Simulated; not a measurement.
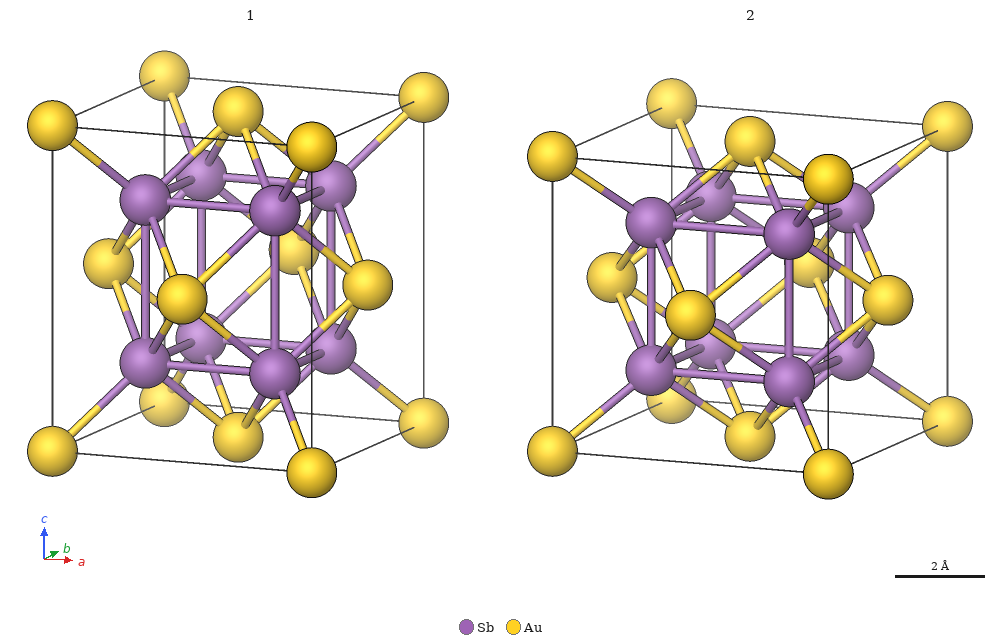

Two geometries of crystalline Sb₂Au (set up in Fm-3m): one is the relaxed structure, the other was perturbed away from it. A ball-and-stick model of the conventional cell (2 times the calculation's cell), seen slightly off an axis. Lengths and directions refer to the drawn axes.

Method: DFT PBEsol, scalar-relativistic, plane waves, PAW. Set-up: plane-wave cutoff 420 eV; k-point mesh 8 × 8 × 6; occupations gaussian; smearing width 0.1 eV; no spin polarisation.

Q: Which one is perturbed?

A: Structure 1 is the perturbed one. Biaxial strain in the a–b plane, −6.0 %, is applied. The c axis and the atoms are relaxed. The drawn cell changes as follows: a = b 6.775 → 6.369 Å (−6.0 %), c 6.775 → 7.483 Å (+10.4 %); the volume changes by −2.4 %. No atom moves by more than 0.005 Å relative to the cell. Some distances before and after: Sb–Sb 3.388 → 3.184 to 3.741 Å, Au–Sb 2.934 → 2.927 Å. The space group (tolerance 0.01 Å) goes from Fm-3m (No. 225) to I4/mmm (No. 139). Energy change: +32.1 meV per atom. Pressure: −0.1 GPa before, 2.0 GPa after. The principal stresses (compression positive) are 0.0 GPa along c and 3.0 GPa across it.

Wall time of the runs with 6 atoms in the input, where recorded: PBEsol single point, 32 s; PBEsol cell relaxation, 2.9 min. They ran on one thread of Arm Neoverse V1. Each time covers all that its run computed. The hosts were shared, and the program was a development build.
